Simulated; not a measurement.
# Geometry relaxation, with input and output: Zr15PO32 (part 3 of 3)

Zr15PO32 (defect cell, 48 atoms in the cell); DFT PBE, scalar-relativistic, plane waves, PAW, spin-polarised; cutoff 420 eV, 2×2×2 k-mesh, Gaussian smearing of 0.05 eV, collinear spins. The structure derives from an entry of the Crystallography Open Database.

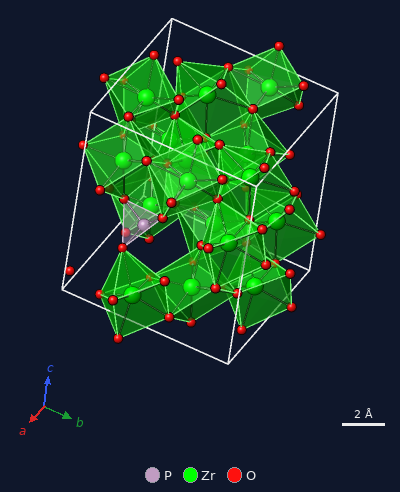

*The geometry at step 6 of the log (polyhedral view of the cell of the calculation, seen at an oblique angle; polyhedra are completed across the faces of the cell).*

Output, continued
```
--- Relaxed structure (9 steps of the walk, 9 accepted, 0 SCFs on fresh bases) ---
  F+E_penalty+E_count = -81748.11049763 eV   max|allowed force component| = 1.629e-2 eV/Å
  atoms:
    - { symbol: P, position: [0.782111894259221, 0.3218581855043631, 0.3836494011147055] }
    - { symbol: Zr, position: [0.24861177772551427, 0.864378445706609, 0.3511352725297935] }
    - { symbol: Zr, position: [0.24046619638838052, 0.3566385261431475, 0.8455198647707095] }
    - { symbol: Zr, position: [0.7459238916912487, 0.8614628423142319, 0.8607271392693783] }
    - { symbol: Zr, position: [0.276144422716871, 0.1544179332528039, 0.1570680400244517] }
    - { symbol: Zr, position: [0.7553461784477381, 0.6359533886701989, 0.15319672050277455] }
    - { symbol: Zr, position: [0.7627708910672089, 0.1399608492349466, 0.6628143912190373] }
    - { symbol: Zr, position: [0.26410349597593175, 0.6431627914672833, 0.64409929860898] }
    - { symbol: Zr, position: [0.016180714563907767, 0.10150926440677258, 0.36781931482471225] }
    - { symbol: Zr, position: [0.5119145222732776, 0.6117175211723163, 0.3711727643152937] }
    - { symbol: Zr, position: [0.5096686170392729, 0.11629352257061389, 0.8730065677420423] }
    - { symbol: Zr, position: [0.0031501729378184407, 0.61061499309494, 0.8699006779611812] }
    - { symbol: Zr, position: [0.9876061559196306, 0.3960962673730115, 0.12878556962793] }
    - { symbol: Zr, position: [0.48496762275720084, 0.8845575886356165, 0.11823147186310859] }
    - { symbol: Zr, position: [0.49554033227717353, 0.39433931337848693, 0.6291833348775153] }
    - { symbol: Zr, position: [0.990896465322558, 0.8918069012521214, 0.6324479057822157] }
    - { symbol: O, position: [0.8900895015813177, 0.26106393887912743, 0.28713639859228046] }
    - { symbol: O, position: [0.42523962209048694, 0.7779596610137495, 0.28831588233352157] }
    - { symbol: O, position: [0.39427779951863484, 0.2507883021355406, 0.7674263448496471] }
    - { symbol: O, position: [0.906048035471928, 0.7557459740778127, 0.7783348814073014] }
    - { symbol: O, position: [0.22661429393192256, 0.3802775438907656, 0.21967523639811104] }
    - { symbol: O, position: [0.7318236551316364, 0.8876458077501874, 0.20983463159223237] }
    - { symbol: O, position: [0.7293234303905626, 0.3754518223208324, 0.7251917530889704] }
    - { symbol: O, position: [0.2206302664610956, 0.8675885270266057, 0.7148717712650822] }
    - { symbol: O, position: [0.9876392874721918, 0.02270456403809601, 0.10747237127203685] }
    - { symbol: O, position: [0.4728224173904038, 0.5146675887027286, 0.09584611756947414] }
    - { symbol: O, position: [0.4828685386781182, 0.011669568571456422, 0.6047219027603535] }
    - { symbol: O, position: [0.952328797550797, 0.48210644509721284, 0.5798935276988787] }
    - { symbol: O, position: [0.6809714082647431, 0.14968956895424682, 0.40661411002170234] }
    - { symbol: O, position: [0.15814879989477026, 0.6286587101327891, 0.3954798704255602] }
    - { symbol: O, position: [0.16353329203868938, 0.13194409790686545, 0.9003802059087769] }
    - { symbol: O, position: [0.6584411472285034, 0.6266544292429641, 0.8986858899229442] }
    - { symbol: O, position: [0.7235587085083027, 0.38195066807720746, 0.08406855429499441] }
    - { symbol: O, position: [0.23204823342082326, 0.8865793913496758, 0.11343158478986953] }
    - { symbol: O, position: [0.22353678050226258, 0.37976515772319214, 0.6028168369496294] }
    - { symbol: O, position: [0.733741530239011, 0.8882487330909754, 0.6284352099803668] }
    - { symbol: O, position: [0.5239592539293406, 0.37694295710842607, 0.3938185906606987] }
    - { symbol: O, position: [0.023755125483898687, 0.8712123485235908, 0.386075459965323] }
    - { symbol: O, position: [0.019912004257565008, 0.3672972645030512, 0.8897820145635328] }
    - { symbol: O, position: [0.5160611508073816, 0.8647675321273665, 0.880046930265028] }
    - { symbol: O, position: [0.27715759432928677, 0.1321686510084814, 0.40240518576958895] }
    - { symbol: O, position: [0.7640752016382706, 0.6595020725701861, 0.40010477259244226] }
    - { symbol: O, position: [0.7721736781410065, 0.1326727914220786, 0.9094396118203271] }
    - { symbol: O, position: [0.2560344214048588, 0.6303298973028776, 0.8881943056501895] }
    - { symbol: O, position: [0.480674994693272, 0.11031141315625673, 0.09437650223787497] }
    - { symbol: O, position: [0.9895219345543789, 0.6244487291303241, 0.1006226832137617] }
    - { symbol: O, position: [0.9740640099883001, 0.11507804333142166, 0.5944620944204577] }
    - { symbol: O, position: [0.4795848263432819, 0.6207889561564415, 0.5993242799852104] }
--- Löwdin populations: 48 sites ---
  site symbol       q [e]    m [muB]
     0      P      3.3405     0.5413
     1     Zr     10.5645     0.0016
     2     Zr     10.5720     0.0003
     3     Zr     10.5601     0.0007
     4     Zr     10.5569     0.0063
     5     Zr     10.5496     0.0006
     6     Zr     10.5574     0.0074
     7     Zr     10.5677     0.0048
     8     Zr     10.5708     0.0134
     9     Zr     10.5505     0.0018
    10     Zr     10.5559     0.0079
    11     Zr     10.5607     0.0067
    12     Zr     10.5497     0.0020
    13     Zr     10.5590     0.0043
    14     Zr     10.5664     0.0055
    15     Zr     10.5697     0.0009
    16      O      6.7203     0.0597
    17      O      6.6909     0.0013
    18      O      6.6710     0.0017
    19      O      6.6570     0.0012
    20      O      6.6878     0.0098
    21      O      6.6871     0.0030
    22      O      6.6663     0.0011
    23      O      6.6836     0.0038
    24      O      6.6701     0.0029
    25      O      6.6632     0.0008
    26      O      6.6740     0.0007
    27      O      6.7228     0.0934
    28      O      6.7132     0.0455
    29      O      6.6648     0.0006
    30      O      6.6789     0.0011
    31      O      6.6885     0.0004
    32      O      6.6575     0.0172
    33      O      6.6744     0.0031
    34      O      6.6867     0.0018
    35      O      6.6516     0.0004
    36      O      6.6560     0.0622
    37      O      6.6583     0.0036
    38      O      6.6633     0.0005
    39      O      6.6528     0.0010
    40      O      6.6560     0.0021
    41      O      6.6131     0.0049
    42      O      6.6558     0.0029
    43      O      6.6726     0.0046
    44      O      6.6481     0.0406
    45      O      6.6430     0.0019
    46      O      6.6832    -0.0003
    47      O      6.6586     0.0025
  spilling = 0.004717 (of n_electrons = 377.000000)
settings of this run that can trade accuracy for cost: output.eigenvalues: false. Do not mix this run's numbers with those of runs without the same settings; the input reference describes each key
```

Trajectory as extended XYZ (Å, eV, eV/Å), 4 of the 9 frames kept, from step=1 to step=9
```
48
Lattice="-5.2600 5.0680 5.0770 5.2600 -5.0680 5.0770 5.2600 5.0680 -5.0770" Properties=species:S:1:pos:R:3:forces:R:3 step=1 energy=-81745.23419
P    -0.0861    3.7352    3.7696   -0.8772   1.2085  -0.1794
Zr    5.1022   -1.3532    3.8077    0.0692   0.2957   0.0344
Zr    5.1022    3.7148   -1.2692   -0.1027   0.3580   0.1150
Zr    5.1022    3.7148    3.8077    0.0440   0.1280   0.1676
Zr    0.1578    1.3532    1.2692   -0.4030  -0.3199   0.2940
Zr    0.1578    1.3532    6.3463   -0.1340   0.1201  -0.2200
Zr    0.1578    6.4212    1.2692    0.1942   0.0105   0.1041
Zr    5.4178    1.3532    1.2692   -0.4290  -0.3955   0.4786
Zr    2.4722    1.3532   -1.2692    0.2795  -0.4381   0.1107
Zr    2.4722    1.3532    3.8077   -0.0778  -0.1742   0.3185
Zr    2.4722    6.4212   -1.2692    0.2420   0.1228   0.4673
Zr    7.7322    1.3532   -1.2692    0.1854  -0.3429  -0.2227
Zr   -2.4722    3.7148    6.3463    0.4391   0.0263  -0.2694
Zr    2.7878   -1.3532    6.3463    0.0819   0.0009   0.7250
Zr    2.7878    3.7148    1.2692    0.1525   0.4453   0.0298
Zr    2.7878    3.7148    6.3463   -0.0987   0.0894   0.0520
O    -1.9317    4.7024    4.5535    0.7422  -0.0394  -0.5471
O     3.3611   -0.3446    4.5388   -0.1426   0.0198   0.1694
O     3.3611    4.7234   -0.5382   -0.1722  -0.0023   0.0047
O     3.3611    4.7234    4.5388   -0.2238   0.2750  -0.0604
O     1.8989    0.3446    2.0003    0.0630   0.1379   0.0174
O     1.8989    0.3446    7.0773    0.2332  -0.1822  -0.1174
O     1.8989    5.4126    2.0003    0.1819  -0.1049  -0.0212
O     7.1589    0.3446    2.0003    0.1613  -0.0815  -0.2147
O    -4.5289    5.4126    4.5388   -0.1880  -0.1148  -0.0122
O     0.7311    0.3446    4.5388   -0.1268  -0.2828  -0.0332
O     0.7311    5.4126   -0.5382   -0.3511  -0.2549   0.0263
O     0.6980    5.3750    4.5166   -0.7204  -1.6682  -1.0657
O    -0.7608    4.7446    2.0090    0.9353  -0.6811   1.0939
O     4.5289   -0.3446    2.0003    0.2813   0.2946   0.1139
O     4.5289    4.7234   -3.0767    0.1938   0.0952  -0.0892
O     4.5289    4.7234    2.0003    0.1752   0.0858   0.0079
O    -1.2049    2.3366    5.0914    0.2293   0.2935  -0.2018
O     4.0555   -2.7215    5.0770   -0.1295  -0.0295   0.0437
O     4.0555    2.3465    0.0000    0.0019  -0.0106  -0.0786
O     4.0555    2.3465    5.0770   -0.0661  -0.0158  -0.0993
O     1.2221    2.6991    2.5225   -0.8635   1.2088   0.9975
O     6.4645   -2.3465    2.5385    0.1052   0.0202  -0.1769
O     6.4645    2.7215   -2.5385    0.0300  -0.0591  -0.0347
O     6.4645    2.7215    2.5385    0.0207  -0.0216  -0.2452
O     1.4255    2.7215    0.0000   -0.0854  -0.0138  -0.0744
O     1.4340    2.7331    5.0428   -0.2037   0.1095  -0.0039
O     1.4255    7.7895    0.0000   -0.2529  -0.0574  -0.0697
O     6.6855    2.7215    0.0000   -0.2125  -0.4942  -0.2472
O    -1.4196    2.3367    2.5984    0.6381   0.5783  -0.9089
O    -1.4255    2.3465    7.6155   -0.0236  -0.1456   0.1207
O    -1.4255    7.4145    2.5385    0.0648   0.0328  -0.1188
O     3.8345    2.3465    2.5385    0.1409  -0.0256  -0.1823
48
Lattice="-5.2600 5.0680 5.0770 5.2600 -5.0680 5.0770 5.2600 5.0680 -5.0770" Properties=species:S:1:pos:R:3:forces:R:3 step=4 energy=-81747.02277
P    -0.2371    3.9869    3.6015    0.0168  -0.7761   0.3936
Zr    5.0940   -1.3637    3.8541    0.0382  -0.2408  -0.1089
Zr    5.1015    3.7074   -1.2627   -0.0172   0.1184  -0.0937
Zr    5.1010    3.7178    3.8199    0.0646   0.0656  -0.1020
Zr    0.1484    1.3978    1.3516    0.1997   0.0976   0.1890
Zr    0.1624    1.3968    6.3338   -0.2735   0.5781  -0.6056
Zr    0.1679    6.4101    1.2922    0.1933   0.7827  -0.5567
Zr    5.3838    1.2925    1.2565    0.0370   0.5676   0.5818
Zr    2.4734    1.3292   -1.2495   -0.5414   0.2557   0.0294
Zr    2.4417    1.3914    3.8787   -0.1613   0.2875  -0.0155
Zr    2.4849    6.4347   -1.2562    0.5624   0.3290   0.1336
Zr    7.7381    1.2955   -1.3215    0.4694   0.2386   0.0060
Zr   -2.4318    3.7339    6.3040    0.0799  -0.5548  -0.1679
Zr    2.7765   -1.3938    6.3787   -0.7012  -0.3621  -0.4775
Zr    2.8015    3.7447    1.2873   -0.0097  -0.2946   0.0337
Zr    2.7923    3.6955    6.3682   -0.2987  -0.1485  -0.1194
O    -1.7969    4.6775    4.4200   -0.4170  -0.0222   0.2190
O     3.3489   -0.3253    4.6280    0.1196  -0.0477   0.1340
O     3.3228    4.7085   -0.5565    0.0536  -0.2033  -0.0929
O     3.3118    4.7008    4.5165   -0.0284   0.0596  -0.0636
O     1.9642    0.4341    1.9904   -0.1601   0.0154  -0.0281
O     1.9626    0.3347    7.0742    0.1681  -0.1520   0.2244
O     1.9764    5.4754    1.9135   -0.2712   0.1206  -0.0687
O     7.1989    0.3607    1.9327   -0.3093  -0.0591  -0.1528
O    -4.5361    5.3933    4.5787    0.2023  -0.0049  -0.1152
O     0.7135    0.3088    4.5471    0.0869  -0.0998  -0.0539
O     0.6904    5.4006   -0.5246    0.0808   0.0813   0.1515
O     0.5616    5.1711    4.2596    1.5023   1.3488   1.0483
O    -0.6170    4.6630    2.2212   -0.9295   0.9731  -2.0588
O     4.5683   -0.3576    2.0304   -0.1420  -0.0389  -0.1679
O     4.5786    4.7260   -3.0760   -0.0349  -0.0616   0.0659
O     4.5777    4.7353    1.9981   -0.1168  -0.1354   0.0502
O    -1.2351    2.3559    5.0723   -0.5413  -0.9032   0.7205
O     4.0409   -2.7438    5.0820    0.1154   0.0936  -0.0978
O     4.0463    2.3283   -0.0097    0.0469  -0.1822   0.0589
O     4.0566    2.3422    5.0796    0.3169  -0.0245   0.0915
O     1.0788    2.9536    2.6850    0.5311  -0.6285  -0.2806
O     6.4840   -2.3451    2.5743   -0.0137  -0.0025   0.3774
O     6.4762    2.7335   -2.5670   -0.0597   0.0153  -0.0608
O     6.4472    2.6952    2.5153   -0.1412  -0.0192  -0.0751
O     1.4171    2.7109    0.0535   -0.0541   0.0481   0.0893
O     1.4529    2.6951    5.1520    0.7547  -0.7444   0.4443
O     1.4072    7.7916   -0.0165   -0.1234   0.0471   0.0835
O     6.6613    2.5690   -0.0352    0.0835   0.0667   0.1251
O    -1.4234    2.3747    2.5143   -0.4964  -0.4836   0.0586
O    -1.4255    2.3511    7.6150   -0.0715   0.1529   0.2803
O    -1.4037    7.3852    2.5456    0.1448  -0.1565  -0.0965
O     3.8227    2.3395    2.5280    0.0449   0.0032   0.0704
48
Lattice="-5.2600 5.0680 5.0770 5.2600 -5.0680 5.0770 5.2600 5.0680 -5.0770" Properties=species:S:1:pos:R:3:forces:R:3 step=6 energy=-81748.07324
P    -0.4101    4.3046    3.6674    0.1287  -0.5556   0.2318
Zr    5.0897   -1.3393    3.8637    0.0311  -0.0491  -0.0303
Zr    5.0649    3.6993   -1.2689    0.0310   0.0039   0.0792
Zr    5.1337    3.7683    3.7914    0.0281   0.0009  -0.0201
Zr    0.1825    1.3984    1.3834    0.2483   0.2027   0.1089
Zr    0.1689    1.3836    6.2819    0.1138  -0.0011  -0.0197
Zr    0.1990    6.5036    1.2270    0.1894   0.2414  -0.1967
Zr    5.3847    1.3462    1.3292   -0.0471   0.1050   0.1447
Zr    2.3816    1.4272   -1.2756   -0.0343   0.2275   0.0630
Zr    2.4819    1.3713    3.8289   -0.1822   0.1227  -0.2141
Zr    2.5255    6.4160   -1.2528   -0.0881  -0.0281  -0.0120
Zr    7.7725    1.3234   -1.2969    0.0962   0.2357  -0.0883
Zr   -2.4376    3.6473    6.3659   -0.0856   0.0956   0.1720
Zr    2.7465   -1.4165    6.3698   -0.2764  -0.2616  -0.2317
Zr    2.7824    3.7023    1.3118   -0.1001  -0.1437   0.1486
Zr    2.7980    3.7113    6.3438   -0.0212  -0.1464   0.0330
O    -1.8023    4.6597    4.4046    0.1198  -0.0357  -0.0865
O     3.3739   -0.3275    4.6481    0.0222  -0.0290   0.1021
O     3.2850    4.6137   -0.6301   -0.0339   0.0661   0.0322
O     3.3112    4.7078    4.4919   -0.0223   0.0144  -0.0043
O     1.9618    0.3349    1.9696    0.0319  -0.1677  -0.0266
O     1.9235    0.2781    7.1561    0.0442  -0.0532  -0.0564
O     1.9572    5.4639    1.9265   -0.0908   0.0436   0.0494
O     7.1513    0.3341    1.9041    0.0216   0.0460  -0.0240
O    -4.5046    5.4311    4.5771   -0.0884  -0.1008   0.0046
O     0.7177    0.2825    4.5230    0.0208  -0.0442   0.0155
O     0.7044    5.4442   -0.5448   -0.0052   0.0127   0.0031
O     0.5859    5.3261    4.3384   -0.0206   0.1616   0.0859
O    -0.6716    4.7649    2.1701    0.0051   0.0232  -0.1508
O     4.5467   -0.3725    1.9925    0.0422   0.0041  -0.0553
O     4.5680    4.7175   -3.0760   -0.0120  -0.0225  -0.0356
O     4.5648    4.7186    1.9637   -0.0333  -0.0216   0.0206
O    -1.3569    2.1573    5.1808   -0.0329   0.0681   0.0215
O     4.0549   -2.7361    5.1007   -0.0531  -0.0173  -0.0082
O     4.0050    2.2727   -0.0028    0.0299  -0.0730  -0.0270
O     4.1129    2.3928    5.0480    0.0395   0.0246  -0.0445
O     1.2989    2.7333    2.5750   -0.0353   0.0603  -0.1416
O     6.4794   -2.3427    2.5765   -0.0135   0.0110   0.0177
O     6.4987    2.7397   -2.5552    0.0144  -0.0212   0.0129
O     6.4681    2.6945    2.5407    0.0047  -0.0095   0.0100
O     1.3704    2.7636    0.0330   -0.1090   0.0452  -0.0801
O     1.5435    2.5688    5.1813    0.0588  -0.0001   0.1639
O     1.4178    7.8458   -0.0251   -0.0434  -0.0110   0.0165
O     6.6571    2.6117   -0.0055    0.0150  -0.0452  -0.0176
O    -1.4451    2.3297    2.5188   -0.0981   0.1655  -0.0517
O    -1.4001    2.3664    7.6786   -0.0073  -0.0640   0.0578
O    -1.4028    7.3793    2.5107    0.0507  -0.1236  -0.0084
O     3.8884    2.3197    2.5381    0.1468   0.0436   0.0367
48
Lattice="-5.2600 5.0680 5.0770 5.2600 -5.0680 5.0770 5.2600 5.0680 -5.0770" Properties=species:S:1:pos:R:3:forces:R:3 step=9 energy=-81748.11050
P    -0.4029    4.2769    3.6571   -0.0002  -0.0163   0.0121
Zr    5.0859   -1.3412    3.8679    0.0006   0.0011  -0.0028
Zr    5.0585    3.6963   -1.2612   -0.0037  -0.0029  -0.0006
Zr    5.1352    3.7766    3.7908    0.0010   0.0008  -0.0009
Zr    0.1859    1.4129    1.3885    0.0010   0.0037  -0.0014
Zr    0.1778    1.3815    6.2858   -0.0029   0.0003   0.0034
Zr    0.2104    6.5155    1.2181   -0.0022  -0.0020  -0.0003
Zr    5.3818    1.3432    1.3361    0.0016   0.0022  -0.0048
Zr    2.3836    1.4317   -1.2699    0.0060  -0.0051   0.0007
Zr    2.4773    1.3753    3.8202    0.0015  -0.0005  -0.0014
Zr    2.5229    6.4180   -1.2542    0.0012   0.0034  -0.0022
Zr    7.7709    1.3300   -1.3004   -0.0062  -0.0010   0.0025
Zr   -2.4339    3.6505    6.3712    0.0013  -0.0010  -0.0006
Zr    2.7237   -1.4259    6.3528    0.0016  -0.0014   0.0033
Zr    2.7772    3.7016    1.3236   -0.0016   0.0004  -0.0022
Zr    2.8055    3.7074    6.3475    0.0015   0.0026   0.0032
O    -1.7983    4.6431    4.3866   -0.0020   0.0081   0.0015
O     3.3718   -0.3264    4.6449    0.0016   0.0015  -0.0019
O     3.2819    4.6165   -0.6212    0.0008   0.0006   0.0000
O     3.3035    4.7063    4.4853    0.0025  -0.0018  -0.0015
O     1.9638    0.3345    1.9659    0.0016  -0.0026   0.0006
O     1.9234    0.2737    7.1567   -0.0014   0.0010  -0.0002
O     1.9531    5.4687    1.9271    0.0005  -0.0010  -0.0002
O     7.1632    0.3442    1.8955    0.0027  -0.0024  -0.0005
O    -4.5103    5.4350    4.5839   -0.0008   0.0007   0.0009
O     0.7243    0.2737    4.5269   -0.0006   0.0046   0.0003
O     0.7023    5.4528   -0.5594   -0.0021  -0.0020  -0.0002
O     0.5769    5.3220    4.3385   -0.0009   0.0116   0.0016
O    -0.6558    4.7533    2.1529    0.0007   0.0013  -0.0065
O     4.5551   -0.3803    1.9868   -0.0005  -0.0036   0.0011
O     4.5698    4.7232   -3.0711   -0.0019  -0.0014   0.0017
O     4.5599    4.7156    1.9618   -0.0005   0.0005   0.0017
O    -1.3547    2.1573    5.1859   -0.0003  -0.0027   0.0031
O     4.0395   -2.7423    5.1034    0.0014   0.0019  -0.0002
O     3.9926    2.2633    0.0025    0.0009   0.0014  -0.0012
O     4.1183    2.4019    5.0443   -0.0026   0.0006  -0.0001
O     1.2982    2.7410    2.5745    0.0041  -0.0051  -0.0035
O     6.4884   -2.3383    2.5836   -0.0028   0.0004  -0.0022
O     6.5075    2.7489   -2.5516    0.0021   0.0023   0.0009
O     6.4632    2.6928    2.5425   -0.0002  -0.0011  -0.0010
O     1.3540    2.7742    0.0351   -0.0017   0.0006  -0.0003
O     1.5545    2.5577    5.1962    0.0005   0.0001  -0.0018
O     1.4199    7.8500   -0.0233    0.0004   0.0016   0.0009
O     6.6407    2.6044   -0.0093    0.0014   0.0026   0.0006
O    -1.4517    2.3553    2.5213   -0.0033  -0.0036  -0.0009
O    -1.3910    2.3601    7.6833    0.0020   0.0016  -0.0030
O    -1.3914    7.3661    2.5115   -0.0021   0.0012  -0.0005
O     3.8952    2.3218    2.5438    0.0003  -0.0009   0.0029
```

Summary

| quantity | value |
| --- | --- |
| outcome | converged |
| electrons treated | 377 |
| free energy | −81748.1105 eV |
| Fermi energy | 12.528 eV |
| net moment of the cell | 1.00 μB |
| integrated absolute moment | 1.05 μB |
| final volume | 541.36 Å³ |
| largest force (length of the vector) at the end | 0.020 eV/Å |
| hardware | 4 threads of Arm Neoverse N1, 98 GiB of memory available, shared host |
| wall time | 13 min (CPU time 50 min) |
| peak memory | 3.6 GiB |
